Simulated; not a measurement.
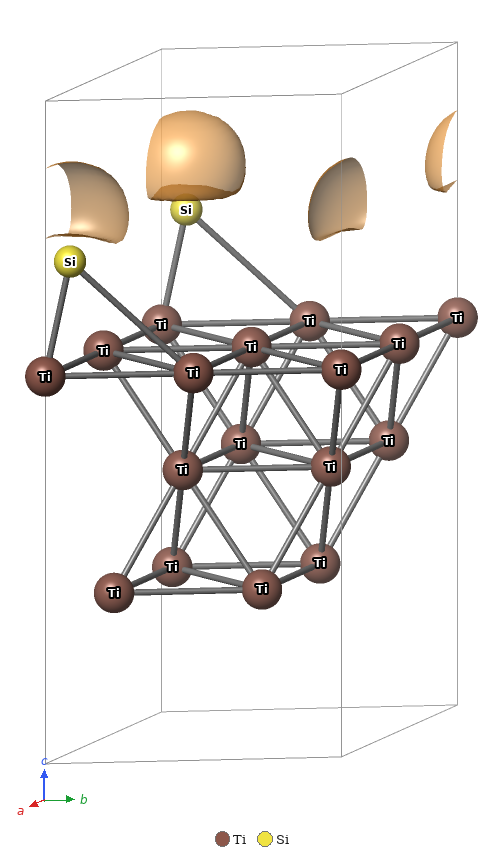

The picture shows: Ti₁₂Si (slab). Isosurface of the ELF at 0.85 (orange), seen slightly off an axis. Only the valence region is drawn (cores and ρ < 0.01 e/Å³ removed). Sticks mark near contacts.

Relaxed with some atoms or directions held in place (force components of up to 1.7 eV/Å remain); computed without spin polarisation; PAW files of the earlier set (soft_1).

These are results of an electronic-structure code, DFT PBE, scalar-relativistic, plane waves, PAW, not measurements.

Core electrons are frozen (PAW), and the valence fields are smoothed inside the atomic spheres.

Question: Describe the localisation domains.

Answer: The surface consists of one lobe on Si, pointing away from the bonds (lone pairs), counted in one cell of 13 atoms. Counts are for one cell; the picture repeats the cell along the surface.

Values along some short contacts:
Ti–Si (2.32 Å): the ELF peaks at about 0.65 in the valence shell of Si, 0.8 Å from its nucleus, and is about 0.40 at the midpoint. Ti–Ti (2.80 Å): the ELF is about 0.20 at the midpoint: no localised pair shows between them.

Question: Does the calculation make it a metal, or give it a gap?

Answer: It is gapless in this calculation (a metal or semimetal).

The PBE relaxation behind this (13 atoms in its input) took 40 s of wall time on 2 threads of AMD EPYC 9R45 (Zen 5), with a peak memory of 1.5 GiB. Command: `dft run input.yaml --threads 2 --pin off --max-ram 6144MiB --backend cpu --events-out ev --progress --plain --runs-dir out`. The host was shared with other jobs. The program was a development build.
